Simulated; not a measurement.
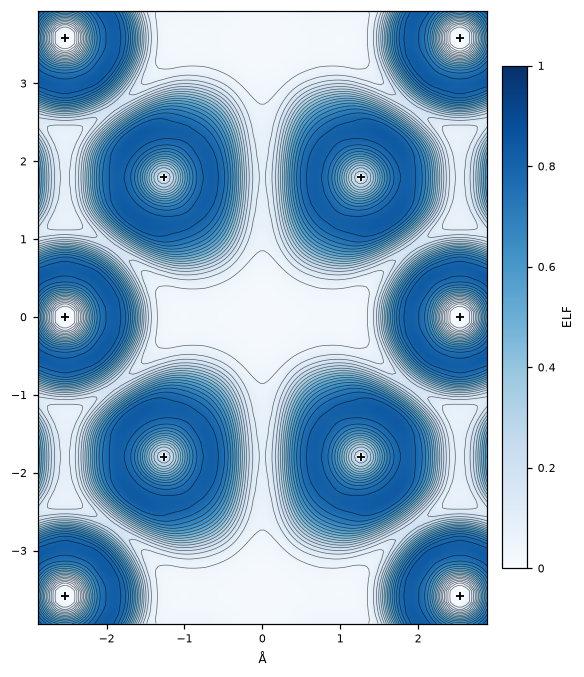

The electron localisation function on a plane through atoms (crosses mark nuclei in the plane).

All numbers below come from DFT, HSE06, plane waves, PAW.

Candidates:
A. NaCoO2, a = 2.85 Å, b = 2.85 Å, c = 15.93 Å, α = 90.00°, β = 90.00°, γ = 120.00°. Space group R3m; a cell that goes back to a database of computed crystals (as listed there, or changed since), not necessarily the ambient phase; started from the database structure prototype, which need not be the ambient phase; computed without spin polarisation.
B. ZrO2, a = 5.07 Å, b = 5.07 Å, c = 5.07 Å, α = 90.00°, β = 90.00°, γ = 90.00°. Space group Fm-3m; started from the fluorite prototype, which need not be the ambient phase.

Q: Which system is this?

A: Candidate B: ZrO2 on the (011) plane of the conventional cell, which holds Zr and O. Zr–O (2.20 Å): the ELF peaks at about 0.85 in the valence shell of O, 0.6 Å from its nucleus, and drops to about 0.20 between the two atoms; no localised pair shows between them.

Cost: of two timed runs behind this (HSE06 relaxation; inputs of 3 to 4 atoms), the shorter needed 27 s of wall time and the longer 62 s, on 2 to 4 threads of AMD EPYC 9R45 (Zen 5) or Intel Xeon 6975P-C (Granite Rapids). The hosts were shared, so the times are rough. The program was a development build.
